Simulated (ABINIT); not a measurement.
**G0W0 calculation, with input and output: GaP (part 2 of 3)**

GaP (P6₃mc, 4 atoms in the cell); Kohn-Sham DFT of a periodic cell, LDA, HGH LDA, G0W0, no spin polarisation (ABINIT 10.8.3); cutoff 462.59 eV, 5×5×2 k-mesh, fixed occupations. The structure derives from a Materials Project entry.

Geometry of the input (Å; fractional positions):
```
3.8417  0.0000  0.0000
-1.9209  3.3270  0.0000
0.0000  0.0000  6.3329
Ga 0.3333  0.6667  0.0001
Ga 0.6667  0.3333  0.5001
P  0.3333  0.6667  0.3739
P  0.6667  0.3333  0.8739
```

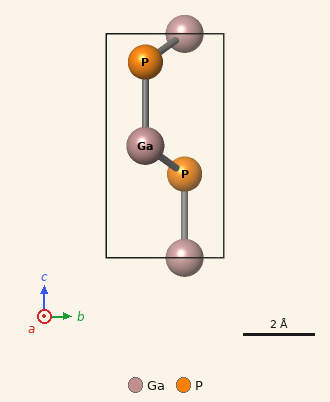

Fig. 1: The structure as given in the input (ball-and-stick view of the cell of the calculation, along the a axis).

### Log, continued
```
--- !ResultsGS
iteration_state: {dtset: 1, }
comment   : Summary of ground state results
lattice_vectors:
- [  7.2597965,   0.0000000,   0.0000000, ]
- [ -3.6298983,   6.2871682,   0.0000000, ]
- [  0.0000000,   0.0000000,  11.9675084, ]
lattice_lengths: [   7.25980,    7.25980,   11.96751, ]
lattice_angles: [ 90.000,  90.000, 120.000, ] # degrees, (23, 13, 12)
lattice_volume:   5.4623971E+02
convergence: {deltae:  2.025E-13, res2:  6.215E-14, residm:  4.663E-14, diffor: null, }
etotal    :  -1.78297620E+01
entropy   :   0.00000000E+00
fermie    :   1.71611773E-01
cartesian_stress_tensor: # hartree/bohr^3
- [  2.03395671E-04,  -4.50679655E-15,   0.00000000E+00, ]
- [ -4.50679655E-15,   2.03395671E-04,   0.00000000E+00, ]
- [  0.00000000E+00,   0.00000000E+00,   2.14979572E-04, ]
pressure_GPa:  -6.0977E+00
xred      :
- [  3.3333E-01,   6.6667E-01,   5.4490E-05, Ga]
- [  6.6667E-01,   3.3333E-01,   5.0005E-01, Ga]
- [  3.3333E-01,   6.6667E-01,   3.7395E-01,  P]
- [  6.6667E-01,   3.3333E-01,   8.7395E-01,  P]
cartesian_forces: # hartree/bohr
- [ -1.48359266E-28,  -1.28482894E-28,  -5.93877287E-04, ]
- [  1.48359266E-28,   4.28276312E-29,  -5.93877287E-04, ]
- [ -0.00000000E+00,   1.28482894E-28,   5.93877287E-04, ]
- [ -0.00000000E+00,  -4.28276312E-29,   5.93877287E-04, ]
force_length_stats: {min:   5.93877287E-04, max:   5.93877287E-04, mean:   5.93877287E-04, }
...

 Integrated electronic density in atomic spheres:
 ------------------------------------------------
 Atom  Sphere_radius  Integrated_density
    1        2.00000          1.11626457
    2        2.00000          1.11626457
    3        2.00000          2.79822769
    4        2.00000          2.79822769
================================================================================

 ----iterations are completed or convergence reached----

 Mean square residual over all n,k,spin=   72.213E-17; max=  46.626E-15
 reduced coordinates (array xred) for    4 atoms
       0.333333333333      0.666666666667      0.000054490000
       0.666666666667      0.333333333333      0.500054490000
       0.333333333333      0.666666666667      0.373945510000
       0.666666666667      0.333333333333      0.873945510000
 rms dE/dt=  4.1034E-03; max dE/dt=  7.1029E-03; dE/dt below (all hartree)
    1       0.000000000000     -0.000000000000      0.007102904906
    2      -0.000000000000     -0.000000000000      0.007102904906
    3       0.000000000000     -0.000000000000     -0.007111557967
    4       0.000000000000     -0.000000000000     -0.007111557967

 cartesian coordinates (angstrom) at end:
    1      0.00000000001764     2.21801743071095     0.00034508150422
    2      1.92085944100653     1.10900871535547     3.16681144436172
    3      0.00000000001764     2.21801743071095     2.36817175791318
    4      1.92085944100653     1.10900871535547     5.53463812077068

 cartesian forces (hartree/bohr) at end:
    1     -0.00000000000000    -0.00000000000000    -0.00059387728703
    2      0.00000000000000     0.00000000000000    -0.00059387728703
    3     -0.00000000000000     0.00000000000000     0.00059387728703
    4     -0.00000000000000    -0.00000000000000     0.00059387728703
 frms,max,avg= 3.4287521E-04 5.9387729E-04   0.000E+00  0.000E+00  3.615E-07 h/b

 cartesian forces (eV/Angstrom) at end:
    1     -0.00000000000000    -0.00000000000000    -0.03053839794716
    2      0.00000000000000     0.00000000000000    -0.03053839794716
    3     -0.00000000000000     0.00000000000000     0.03053839794716
    4     -0.00000000000000    -0.00000000000000     0.03053839794716
 frms,max,avg= 1.7631352E-02 3.0538398E-02   0.000E+00  0.000E+00  1.859E-05 e/A
 length scales=  1.000000000000  1.000000000000  1.000000000000 bohr
              =  0.529177210544  0.529177210544  0.529177210544 angstroms
 Fermi (or HOMO) energy (hartree) =   0.17161   Average Vxc (hartree)=  -0.32786
 Eigenvalues (hartree) for nkpt=  10  k points:
 kpt#   1, nband=  8, wtk=  0.02000, kpt=  0.0000  0.0000  0.0000 (reduced coord)
  -0.28899   -0.21849   -0.07634    0.12643    0.12643    0.16457    0.17161    0.17161
 prteigrs : prtvol=0 or 1, do not print more k-points.

--- !EnergyTerms
iteration_state     : {dtset: 1, }
comment             : Components of total free energy in Hartree
kinetic             :  6.93885320647467E+00
hartree             :  1.77294580628131E+00
xc                  : -4.96292112209125E+00
Ewald energy        : -1.74502435901970E+01
psp_core            :  1.98452538868978E-01
local_psp           : -7.37028564242684E+00
non_local_psp       :  3.04343679741743E+00
total_energy        : -1.78297620056727E+01
total_energy_eV     : -4.85172540610278E+02
band_energy         : -3.18167952097368E-01
...

 Cartesian components of stress tensor (hartree/bohr^3)
  sigma(1 1)=  2.03395671E-04  sigma(3 2)=  0.00000000E+00
  sigma(2 2)=  2.03395671E-04  sigma(3 1)=  0.00000000E+00
  sigma(3 3)=  2.14979572E-04  sigma(2 1)= -4.50679655E-15

-Cartesian components of stress tensor (GPa)         [Pressure= -6.0977E+00 GPa]
- sigma(1 1)=  5.98410725E+00  sigma(3 2)=  0.00000000E+00
- sigma(2 2)=  5.98410725E+00  sigma(3 1)=  0.00000000E+00
- sigma(3 3)=  6.32491737E+00  sigma(2 1)= -1.32594532E-10

================================================================================
== DATASET  2 ==================================================================

--- !DatasetInfo
iteration_state: {dtset: 2, }
dimensions: {natom: 4, nkpt: 10, mband: 125, nsppol: 1, nspinor: 1, nspden: 1, mpw: 1846, }
cutoff_energies: {ecut:  17.0, pawecutdg:  -1.0, }
electrons: {nelect:   1.60000000E+01, charge:   0.00000000E+00, occopt:   1.00000000E+00, tsmear:   1.00000000E-02, }
meta: {optdriver: 0, ionmov: 0, optcell: 0, iscf: -2, paral_kgb: 0, }
...

 mkfilename : getden/=0, take file _DEN from output of DATASET   1.

 Exchange-correlation functional for the present dataset will be:
  LDA: Perdew-Wang 92 LSD fit to Ceperley-Alder data - ixc=7
  J.P.Perdew and Y.Wang, PRB 45, 13244 (1992)

 Real(R)+Recip(G) space primitive vectors, cartesian coordinates (Bohr,Bohr^-1):
 R(1)=  7.2597965  0.0000000  0.0000000  G(1)=  0.1377449  0.0795271  0.0000000
 R(2)= -3.6298983  6.2871682  0.0000000  G(2)=  0.0000000  0.1590541  0.0000000
 R(3)=  0.0000000  0.0000000 11.9675084  G(3)=  0.0000000  0.0000000  0.0835596
 Unit cell volume ucvol=  5.4623971E+02 bohr^3
 Angles (23,13,12)=  9.00000000E+01  9.00000000E+01  1.20000000E+02 degrees

 getcut: wavevector=  0.0000  0.0000  0.0000  ngfft=  30  30  48
         ecut(hartree)=     17.000   => boxcut(ratio)=   2.16097
--------------------------------------------------------------------------------

================================================================================
 Non-SCF case, kpt    1 (  0.00000  0.00000  0.00000), residuals and eigenvalues=
  4.17E-13  3.45E-13  4.39E-13  2.69E-13  2.51E-13  8.49E-13  2.00E-13  9.15E-14
  5.89E-13  3.61E-13  3.79E-13  5.10E-13  4.90E-13  3.85E-13  1.20E-13  2.51E-13
  3.93E-13  1.95E-13  4.07E-13  2.07E-13  2.27E-13  1.59E-13  1.31E-13  3.52E-13
  6.83E-13  6.68E-14  3.40E-13  3.70E-13  3.75E-13  2.74E-13  1.27E-13  2.73E-13
  5.26E-13  6.48E-13  3.32E-13  2.54E-13  3.20E-13  8.69E-14  1.26E-13  1.49E-13
  6.06E-13  1.26E-13  8.16E-14  6.93E-13  1.31E-13  1.18E-13  9.48E-14  6.99E-14
  8.37E-14  1.01E-13  8.88E-14  1.67E-13  8.77E-14  9.05E-14  1.75E-13  7.68E-14
  1.52E-13  1.09E-13  1.87E-13  4.30E-13  1.70E-13  1.92E-13  5.06E-13  2.19E-13
  1.15E-13  3.46E-13  4.67E-13  5.50E-13  4.75E-13  3.32E-13  5.64E-13  9.46E-13
  5.33E-13  5.80E-14  5.92E-14  5.57E-14  7.90E-13  1.24E-13  9.48E-14  2.03E-13
  2.41E-13  1.83E-13  2.38E-13  4.87E-13  1.60E-13  2.11E-13  5.01E-13  9.70E-13
  1.10E-13  1.03E-13  2.22E-13  3.44E-13  2.57E-13  4.05E-13  8.59E-13  7.04E-13
  5.13E-13  2.16E-13  2.44E-13  7.29E-13  8.57E-13  9.45E-13  7.66E-13  4.12E-13
  6.63E-13  5.94E-13  7.94E-13  4.44E-13  5.18E-13  3.20E-13  3.65E-13  7.86E-13
  4.11E-13  7.36E-13  6.04E-13  4.12E-13  1.01E-12  2.48E-11  1.05E-10  2.72E-10
  3.66E-09  3.99E-06  2.72E-05  1.84E-05  1.02E-04
 -2.8899E-01 -2.1849E-01 -7.6336E-02  1.2643E-01  1.2643E-01  1.6457E-01
  1.7161E-01  1.7161E-01  2.1993E-01  2.3733E-01  3.0587E-01  3.0587E-01
  3.2025E-01  3.7558E-01  3.7558E-01  4.6261E-01  4.6261E-01  4.7430E-01
  5.1388E-01  5.3954E-01  5.4962E-01  5.4962E-01  5.8788E-01  6.6093E-01
  7.1197E-01  7.1197E-01  7.7116E-01  7.9289E-01  7.9289E-01  8.4743E-01
  8.4743E-01  8.9529E-01  8.9529E-01  9.7483E-01  9.7863E-01  1.0163E+00
  1.0725E+00  1.1114E+00  1.1133E+00  1.1133E+00  1.1378E+00  1.1378E+00
  1.2007E+00  1.2007E+00  1.2197E+00  1.2197E+00  1.2894E+00  1.2950E+00
  1.2950E+00  1.2958E+00  1.3628E+00  1.3746E+00  1.3746E+00  1.3933E+00
  1.4428E+00  1.4428E+00  1.4805E+00  1.4805E+00  1.5464E+00  1.5481E+00
  1.5537E+00  1.5537E+00  1.5754E+00  1.5754E+00  1.5853E+00  1.6420E+00
  1.6420E+00  1.6583E+00  1.6718E+00  1.6718E+00  1.6789E+00  1.7307E+00
  1.7307E+00  1.7361E+00  1.7571E+00  1.7571E+00  1.7604E+00  1.7604E+00
  1.7764E+00  1.8318E+00  1.8364E+00  1.8494E+00  1.8494E+00  1.8638E+00
  1.8687E+00  1.8715E+00  1.8715E+00  1.8964E+00  1.9041E+00  1.9041E+00
  1.9071E+00  1.9487E+00  1.9789E+00  1.9789E+00  2.0346E+00  2.0346E+00
  2.0495E+00  2.0659E+00  2.0659E+00  2.0791E+00  2.1045E+00  2.1662E+00
  2.2032E+00  2.2398E+00  2.2398E+00  2.2708E+00  2.2708E+00  2.3010E+00
  2.3010E+00  2.3057E+00  2.3057E+00  2.3430E+00  2.3683E+00  2.3746E+00
  2.3746E+00  2.3922E+00  2.4043E+00  2.4289E+00  2.4289E+00  2.4602E+00
  2.4602E+00  2.5103E+00  2.5104E+00  2.5433E+00  2.5464E+00
 prteigrs : prtvol=0 or 1, do not print more k-points.

--- !ResultsGS
iteration_state: {dtset: 2, }
comment   : Summary of ground state results
lattice_vectors:
- [  7.2597965,   0.0000000,   0.0000000, ]
- [ -3.6298983,   6.2871682,   0.0000000, ]
- [  0.0000000,   0.0000000,  11.9675084, ]
lattice_lengths: [   7.25980,    7.25980,   11.96751, ]
lattice_angles: [ 90.000,  90.000, 120.000, ] # degrees, (23, 13, 12)
lattice_volume:   5.4623971E+02
convergence: {deltae:  0.000E+00, res2:  0.000E+00, residm:  9.998E-13, diffor:  0.000E+00, }
etotal    :  -1.78297620E+01
entropy   :   0.00000000E+00
fermie    :   1.71611773E-01
cartesian_stress_tensor: null
pressure_GPa: null
xred      :
- [  3.3333E-01,   6.6667E-01,   5.4490E-05, Ga]
- [  6.6667E-01,   3.3333E-01,   5.0005E-01, Ga]
- [  3.3333E-01,   6.6667E-01,   3.7395E-01,  P]
- [  6.6667E-01,   3.3333E-01,   8.7395E-01,  P]
cartesian_forces: null
force_length_stats: {min: null, max: null, mean: null, }
...

 Integrated electronic density in atomic spheres:
 ------------------------------------------------
 Atom  Sphere_radius  Integrated_density
    1        2.00000          1.11626457
    2        2.00000          1.11626457
    3        2.00000          2.79822769
    4        2.00000          2.79822769
================================================================================

 ----iterations are completed or convergence reached----

 Mean square residual over all n,k,spin=   35.383E-14; max=  99.983E-14
 reduced coordinates (array xred) for    4 atoms
       0.333333333333      0.666666666667      0.000054490000
       0.666666666667      0.333333333333      0.500054490000
       0.333333333333      0.666666666667      0.373945510000
       0.666666666667      0.333333333333      0.873945510000

 cartesian coordinates (angstrom) at end:
    1      0.00000000001764     2.21801743071095     0.00034508150422
    2      1.92085944100653     1.10900871535547     3.16681144436172
    3      0.00000000001764     2.21801743071095     2.36817175791318
    4      1.92085944100653     1.10900871535547     5.53463812077068
 length scales=  1.000000000000  1.000000000000  1.000000000000 bohr
              =  0.529177210544  0.529177210544  0.529177210544 angstroms
 Eigenvalues (hartree) for nkpt=  10  k points:
 kpt#   1, nband=125, wtk=  0.02000, kpt=  0.0000  0.0000  0.0000 (reduced coord)
  -0.28899   -0.21849   -0.07634    0.12643    0.12643    0.16457    0.17161    0.17161
   0.21993    0.23733    0.30587    0.30587    0.32025    0.37558    0.37558    0.46261
   0.46261    0.47430    0.51388    0.53954    0.54962    0.54962    0.58788    0.66093
   0.71197    0.71197    0.77116    0.79289    0.79289    0.84743    0.84743    0.89529
   0.89529    0.97483    0.97863    1.01627    1.07255    1.11143    1.11331    1.11331
   1.13780    1.13780    1.20066    1.20066    1.21969    1.21969    1.28943    1.29500
   1.29500    1.29578    1.36284    1.37462    1.37462    1.39327    1.44281    1.44281
   1.48047    1.48047    1.54635    1.54806    1.55373    1.55373    1.57535    1.57535
   1.58526    1.64196    1.64196    1.65833    1.67183    1.67183    1.67887    1.73068
   1.73068    1.73613    1.75713    1.75713    1.76041    1.76041    1.77639    1.83184
   1.83636    1.84943    1.84943    1.86381    1.86875    1.87151    1.87151    1.89645
   1.90409    1.90409    1.90711    1.94870    1.97888    1.97888    2.03456    2.03456
   2.04946    2.06593    2.06593    2.07909    2.10455    2.16624    2.20323    2.23980
   2.23980    2.27075    2.27075    2.30102    2.30102    2.30566    2.30566    2.34304
   2.36833    2.37459    2.37459    2.39225    2.40432    2.42891    2.42891    2.46020
   2.46020    2.51033    2.51038    2.54333    2.54636
 prteigrs : prtvol=0 or 1, do not print more k-points.

================================================================================
== DATASET  3 ==================================================================

--- !DatasetInfo
iteration_state: {dtset: 3, }
dimensions: {natom: 4, nkpt: 10, mband: 115, nsppol: 1, nspinor: 1, nspden: 1, mpw: 1702, }
cutoff_energies: {ecut:  16.0, pawecutdg:  -1.0, }
electrons: {nelect:   1.60000000E+01, charge:   0.00000000E+00, occopt:   1.00000000E+00, tsmear:   1.00000000E-02, }
meta: {optdriver: 3, gwcalctyp: 0, }
...

 mkfilename : getwfk/=0, take file _WFK from output of DATASET   2.

 Exchange-correlation functional for the present dataset will be:
  LDA: Perdew-Wang 92 LSD fit to Ceperley-Alder data - ixc=7
  J.P.Perdew and Y.Wang, PRB 45, 13244 (1992)

 SCREENING: Calculation of the susceptibility and dielectric matrices

 Based on a program developped by R.W. Godby, V. Olevano, G. Onida, and L. Reining.
 Incorporated in ABINIT by V. Olevano, G.-M. Rignanese, and M. Torrent.
```

The ABINIT run behind this (4 atoms in its input) took 3.5 min of wall time on one thread of Intel Xeon at 2.7 GHz. The command was `abinit run.abi > log 2>&1`. The host was shared with other jobs, which can slow a run.
